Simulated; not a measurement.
## ZrH: single-point calculation

The run: single-point calculation of ZrH (4 atoms in the cell). Method and program: DFT, r2SCAN, plane waves, PAW, no spin polarisation.

The structure derives from an entry of the Crystallography Open Database. Figures and captions count atoms from 1; the log counts them from 0 in places.

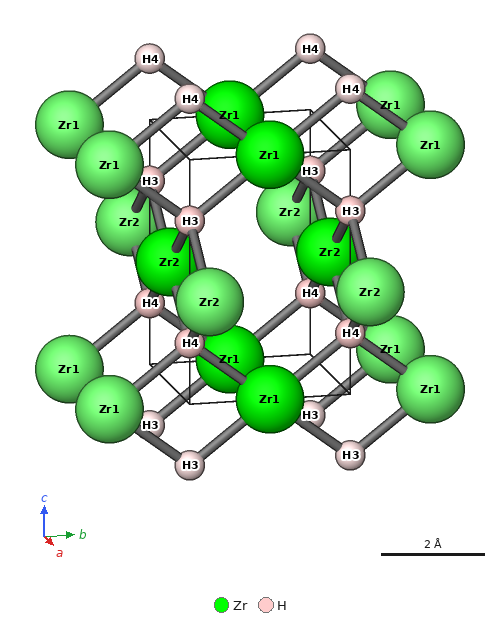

*The structure (ball-and-stick view of the cell of the calculation, seen slightly off an axis; neighbours outside the cell are drawn fainter; atoms are numbered from 1 in the order of the input). An atom can appear more than once, as a periodic image.*

Near neighbours in the periodic cell (some may lie outside the picture): Zr has 4 H at 2.04 Å; H has 4 Zr at 2.04 Å.

## Summary

```json
{"quantity": "outcome", "value": "converged"}
{"quantity": "space group (tolerance 0.01 Å)", "value": "P4₂/mmc (131)"}
{"quantity": "electrons treated", "value": "26"}
{"quantity": "free energy", "value": "−8423.9115 eV"}
{"quantity": "Fermi energy", "value": "12.865 eV"}
{"quantity": "pressure", "value": "0.93 GPa"}
{"quantity": "largest force (length of the vector)", "value": "under 0.001 eV/Å"}
{"quantity": "hardware", "value": "4 threads of Arm Neoverse V2, 24 GiB of memory available, shared host"}
{"quantity": "wall time", "value": "3.2 s (CPU time 12 s)"}
{"quantity": "peak memory", "value": "0.48 GiB"}
```

## Remarks

Settings noted for this run: scf.initial_density.chi_scale = 0.1.

## Input file
```yaml
crystal:
  lattice:
    - [3.2427922448, 0.0, 0.0]
    - [0.0, 3.2427922448, 0.0]
    - [0.0, 0.0, 4.9480008336]
  atoms:
    - { symbol: Zr, position: [0.0, 0.5, 0.0] }
    - { symbol: Zr, position: [0.5, 0.0, 0.5] }
    - { symbol: H, position: [0.0, 0.0, 0.75] }
    - { symbol: H, position: [0.0, 0.0, 0.25] }
basis:
  ecutwfc: 500
  ecutrho_ratio: 4
kpoints:
  mp_grid: { grid: [10, 10, 8] }
hamiltonian:
  xc: r2scan
scf:
  occupations: { method: gaussian, width: 0.05 }
  initial_density: { chi_scale: 0.1 }
output:
  forces: true
  stress: true
```

Launched with:
```bash
dft run input.yaml --threads 4 --pin off --max-ram 9216MiB --backend cpu --events-out ev --progress --plain --runs-dir out
```

## Log
```
Engine: dft, aarch64-unknown-linux-gnu
Pseudopotentials: kind: paw
Pseudopotential: Zr, paw, valence charge 12, recommended cutoff 500 eV (meta_gga), Zr.paw
Pseudopotential: H, paw, valence charge 1, recommended cutoff 500 eV (meta_gga), H.paw
Functional definition: r2SCAN
  parameter k0 = 0.174
  parameter k1 = 0.065
  parameter a1 = 4.9479
  exchange = r2scan_x(k0 = k0, k1 = k1, a1 = a1)
  correlation = r2scan_c
Crystal: 4 atoms, lattice volume = 52.032 Å³
Basis set: ecut = 500 eV, 1295 PW (Γ), exchange–correlation on 96×96×160 points (64 copies of the dense FFT grid, shifted against one another)
Bands: 17, of which v1, the nominal top of the filled ones, is band 13 counted from 1 (12 counted from 0)
Symmetry: 16 space group operations
Space group: P42/mmc (ITA 131), of the structure as read, at distance tolerance 3.7e-5 Å
k-points: 105 of 800
Non-local potential: Zr, projectors of the file, l = 0: 3, l = 1: 2, l = 2: 2, l = 3: 2
Non-local potential: H, projectors of the file, l = 0: 2, l = 1: 1
PAW form: soft (Blöchl's): semilocal exchange-correlation on the pseudo side does not see the compensation charge
PAW frozen core: Zr, regenerated for the run's functional (the file was generated under x = pbe(κ = 0.804, μ = 0.2195149727645171), c = pbe(β = 0.06672455060314922))
PAW one-centre angular grid: Zr, 590 points (default); XC on 160 Gauss nodes
PAW one-centre angular grid: H, 302 points (default); XC on 160 Gauss nodes
Initial density: superposition of atomic densities (chi_scale 0.1, normalization cell, long waves kept (reshape's long-wave potential 0.00 eV rms))
Initial wavefunctions: pseudopotential atomic-orbital guess
Functional: x = r2scan, c = r2scan; τ floored in thin density (d = 2e-4 eV/Å³)
SCF iter   1: F=—  HF=-8424.500200 eV  |F-HF|=—  |Δ(HF+E_count)|=         —  Δρ=6.54e-2  dr2=2.33e0  dr2_τ=4.62e-2  ethr=3.10e-3  ⟨swp⟩=5.3  Hψ=7462  notcnv=0
preconditioner: auto → Kerker (q_TF=auto, 2.430 Å⁻¹)  [metal: Δε(μ)=0.032 eV  Ē_g=5.864 eV  σ=0.050 eV  W_gap=0.33  n_scr=14 (ndim 8)  ℏωp=16.3 eV  f_vac=0.000  D(μ)=1.46/eV (n_scr^D=6)]
SCF iter   2: F=—  HF=-8424.156288 eV  |F-HF|=—  |Δ(HF+E_count)|=   3.44e-1  Δρ=3.80e-2  dr2=8.00e-1  dr2_τ=1.72e-2  ethr=3.10e-3  ⟨swp⟩=2.8  Hψ=4097  notcnv=0  defer=3
SCF iter   3: F=—  HF=-8423.905355 eV  |F-HF|=—  |Δ(HF+E_count)|=   2.51e-1  Δρ=5.81e-3  dr2=6.55e-3  dr2_τ=1.26e-3  ethr=3.08e-3  ⟨swp⟩=2.9  Hψ=3497  notcnv=0  defer=3
SCF iter   4: F=—  HF=-8423.911318 eV  |F-HF|=—  |Δ(HF+E_count)|=   5.96e-3  Δρ=1.37e-3  dr2=9.10e-4  dr2_τ=1.28e-5  ethr=2.52e-5  ⟨swp⟩=2.1  Hψ=4313  notcnv=0  defer=3
SCF iter   5: F=—  HF=-8423.911520 eV  |F-HF|=—  |Δ(HF+E_count)|=   2.02e-4  Δρ=1.34e-4  dr2=9.28e-6  dr2_τ=8.09e-7  ethr=3.50e-6  ⟨swp⟩=2.7  Hψ=3025  notcnv=0  defer=3
SCF iter   6: F=—  HF=-8423.911522 eV  |F-HF|=—  |Δ(HF+E_count)|=   2.53e-6  Δρ=2.95e-5  dr2=6.74e-7  dr2_τ=2.58e-8  ethr=3.57e-8  ⟨swp⟩=2.2  Hψ=2588  notcnv=0  defer=3
SCF iter   7: F=-8423.911522 eV  HF=-8423.911522 eV  |F-HF|=9.01e-9  |Δ(HF+E_count)|=   5.24e-8  Δρ=5.52e-6  dr2=8.72e-9  dr2_τ=1.17e-9  ethr=3.85e-10  ⟨swp⟩=4.8  Hψ=6567  notcnv=0
SCF 1 converged in 7 iterations: F = -8423.911522 eV  dr2 = 8.72e-9
  greatest PAW one-centre occupation: 0.989 electrons in one spin orbital (limit 2), on the Zr atom at site 1 (counted from 0), in its partial waves of l = 0
```

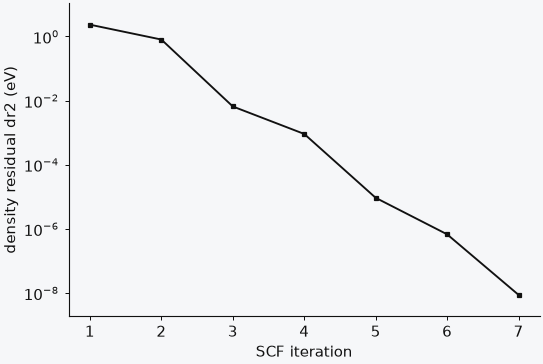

*Convergence of the self-consistent field: density residual dr2 against the SCF iteration.*

The residual falls at every step.

```
SCF converged after 7 iterations
Free energy (F): -8423.911522 eV
Harris-Foulkes:  -8423.911522 eV  (|F-HF|=9.01e-9)
Internal energy: -8423.909544 eV  (E = F + TS)
E sigma→0 (E₀):  -8423.910533 eV
Entropy (-TS):   -0.001979 eV (-0.495 meV/atom)
Fermi energy:    12.864961 eV
--- Per-component energies (eV) ---
  E_band       = -237.722098
  E_kinetic    = 693.803879
  E_local      = -1315.450081  (includes V_loc(G=0)·N_el)
  E_nonlocal   = 160.569229
  E_hartree    = 404.436688
  E_xc         = -330.650117
  E_vxc        = -448.729587  (∫ρ·V_xc dr)
  E_paw        = -5942.608231  (= ΣΔE_a)
  E_vpaw       = -162.686966  (= ΣTr[D̂ρ^β])
  E_aug_tail   = -0.000961  (compensation charges beyond the density's cutoff)
  E_vtau       = 25.899626  (kinetic-family band-sum trace: ∫τ·v_τ [+ j·A + Jᵃ·Aᵃ] dr)
  E_ewald      = -2093.680467
  E_core_change = -0.329483  (= ΣΔE_core)
  E_smearing   = -0.001979  (= −TS)
  E_closure    = 0.000000  (closes the sum)
  Σ components = -8423.911522   (vs F -8423.911522, Δ=0.00e0)
--- Forces (eV/Å), atoms counted from 1 ---
  atom   1  Zr     0.00000000     0.00000000     0.00000000
  atom   2  Zr     0.00000000    -0.00000000    -0.00000000
  atom   3  H     -0.00000000     0.00000000    -0.00000000
  atom   4  H      0.00000000     0.00000000     0.00000000
  max |Σ_I F_I| component: 6.51e-19 eV/Å
--- Stress (GPa, compression-positive) ---
        0.584146       0.000000       0.000000
        0.000000       0.584146      -0.000000
        0.000000      -0.000000       1.607789
  P = ⅓ Tr σ = 0.9254 GPa (9.254 kbar)
```
